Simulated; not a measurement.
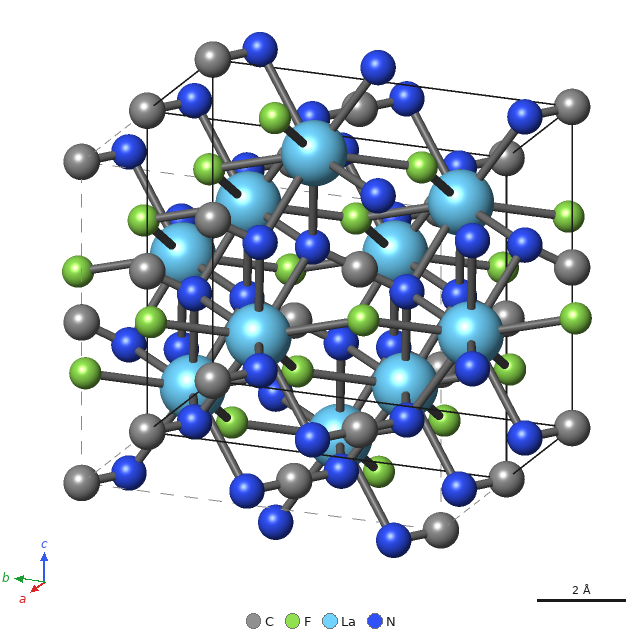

Figure: ball-and-stick view from a general direction. The solid frame is a single conventional unit cell within a 2×1×1 block. Some atoms of the next cells are drawn as well.

LaCN2F, space group Cmcm (No. 63), a = 3.95 Å, b = 8.88 Å, c = 7.76 Å, α = 90.00°, β = 90.00°, γ = 90.00°.

Computational set-up: DFT PBE+U, scalar-relativistic, plane waves, PAW, a 420 eV plane-wave basis, k-points about 0.29 Å⁻¹ apart, Gaussian smearing of 0.02 eV, U_eff = 5.50 eV on F p, no spin polarisation.

Metal or not?

A semiconductor at this level, with a gap of 2.76 eV on the k-mesh (the true edges may lie between mesh points, so the gap can be somewhat smaller).

Provenance: a structure listed in the Materials Project. The structure drawn was relaxed with DFT PBE+U, scalar-relativistic, plane waves, PAW.

Cost: the PBE+U cell relaxation behind this (10 atoms in its input) took 19 s on 8 threads of Intel Xeon 6975P-C (Granite Rapids), with a peak memory of 1 GiB. The host was shared with other jobs. The program was a development build.
